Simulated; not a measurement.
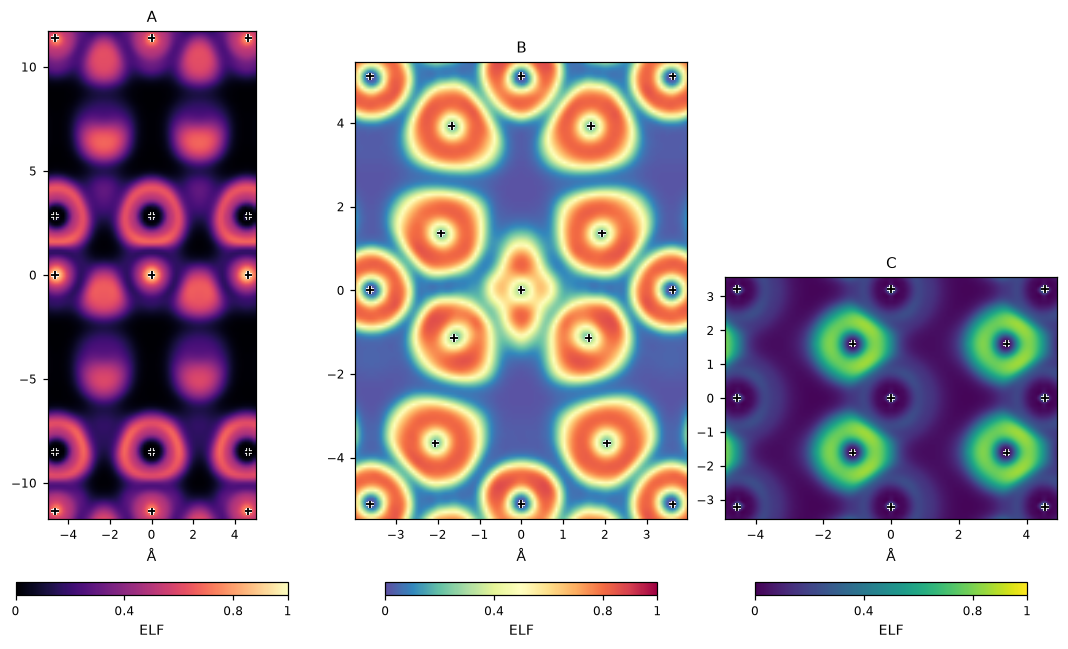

The ELF of 3 systems, each on a plane through atoms (crosses mark nuclei in the plane).

All numbers below come from DFT PBE, scalar-relativistic, plane waves, PAW.

System 1: CdHgTe2, the (100) plane of the conventional cell. Space group R3m; a cell that goes back to a database of computed crystals (as listed there, or changed since), not necessarily the ambient phase.

```xyz
12
Lattice="4.6473 0.0000 0.0000 -2.3236 4.0246 0.0000 0.0000 0.0000 22.7501" Properties=species:S:1:pos:R:3 pbc="T T T"
Cd    2.3237    1.3415    7.5794
Cd    0.0000    2.6831   15.1627
Cd    0.0000    0.0000   22.7462
Hg    0.0000    2.6831    3.7920
Hg    0.0000    0.0000   11.3753
Hg    2.3237    1.3415   18.9585
Te    0.0000    0.0000    2.8397
Te    2.3237    1.3415   10.4229
Te    0.0000    2.6831   18.0064
Te    0.0000    2.6831    6.6432
Te    0.0000    0.0000   14.2267
Te    2.3237    1.3415   21.8100
```

System 2: Zr7IrO16 (cell charge +1, with a compensating background) (cell with a defect), the (101̄) plane of the calculation cell. The program warned that a starting moment wasn't kept; spin-polarised, but the moments vanished.

```
Ir Zr O
1.0
    -5.11583   -5.11583    0.00000
    -5.11583    0.00000   -5.11583
     0.00000   -5.11583   -5.11583
Ir Zr O
1 7 16
Direct
  0.49888 0.50432 0.99827
  0.99844 0.50475 0.99873
  0.49931 0.00388 0.99873
  0.99844 0.00388 0.99873
  0.49930 0.50474 0.49787
  0.99845 0.50474 0.49787
  0.49930 0.00389 0.49787
  0.99888 0.00432 0.49829
  0.38773 0.39317 0.33175
  0.88344 0.35061 0.38288
  0.34517 0.88888 0.38288
  0.88344 0.88888 0.38288
  0.38772 0.39316 0.88715
  0.83234 0.39316 0.88715
  0.38772 0.83778 0.88715
  0.88345 0.88889 0.84459
  0.14087 0.14631 0.07232
  0.63171 0.10582 0.13113
  0.10038 0.63715 0.13113
  0.63171 0.63715 0.13113
  0.14087 0.14631 0.64030
  0.57288 0.14631 0.64030
  0.14087 0.57832 0.64030
  0.63169 0.63713 0.59987
```

System 3: GaN, the (101) plane of the conventional cell. Space group F-43m; a cell that goes back to a database of computed crystals (as listed there, or changed since), not necessarily the ambient phase.

```yaml
crystal:
  lattice:
    - [4.54848, 0.00000, 0.00000]
    - [0.00000, 0.00000, -4.54848]
    - [0.00000, 4.54848, 0.00000]
  atoms:
    - { symbol: Ga, position: [0.50000, 0.50000, 0.00000] }
    - { symbol: Ga, position: [0.00000, 0.50000, 0.50000] }
    - { symbol: Ga, position: [0.00000, 0.00000, 0.00000] }
    - { symbol: Ga, position: [0.50000, 0.00000, 0.50000] }
    - { symbol: N, position: [0.75000, 0.75000, 0.25000] }
    - { symbol: N, position: [0.25000, 0.75000, 0.75000] }
    - { symbol: N, position: [0.25000, 0.25000, 0.25000] }
    - { symbol: N, position: [0.75000, 0.25000, 0.75000] }
```

> Which map belongs to which system?

Panel A is system 1, CdHgTe2: the plane holds Cd, Hg and Te. Cd–Te (2.84 Å): the ELF is about 0.50 at the midpoint and 0.15 at its lowest between the atoms. Panel B is system 2, Zr7IrO16: the plane holds Ir, Zr and O. Ir–O (1.97 Å): the ELF peaks at about 0.80 in the valence shell of O, 0.6 Å from its nucleus, and is about 0.25 at the midpoint: no localised pair shows between them. Panel C is system 3, GaN: the plane holds Ga and N. Ga–N (1.97 Å): the ELF peaks at about 0.85 in the valence shell of N, 0.7 Å from its nucleus, and is about 0.45 at the midpoint.

Wall-clock times: PBE relaxation (24 atoms), 7.9 s on 4 threads of Intel Xeon 6975P-C (Granite Rapids); PBE cell relaxation (2 atoms), 10 s on one thread of AMD EPYC (Zen 3); PBE single point (4 atoms), 89 s on one thread of Intel Xeon Platinum 8488C (Sapphire Rapids). Launch command of the longest: `dft run input.yaml --threads 1 --pin off --max-ram 2560MiB --backend cpu --events-out ev --progress --plain --runs-dir out`. The times give a sense of scale, and aren't a controlled comparison. The hosts were shared with other jobs. The program was a development build.
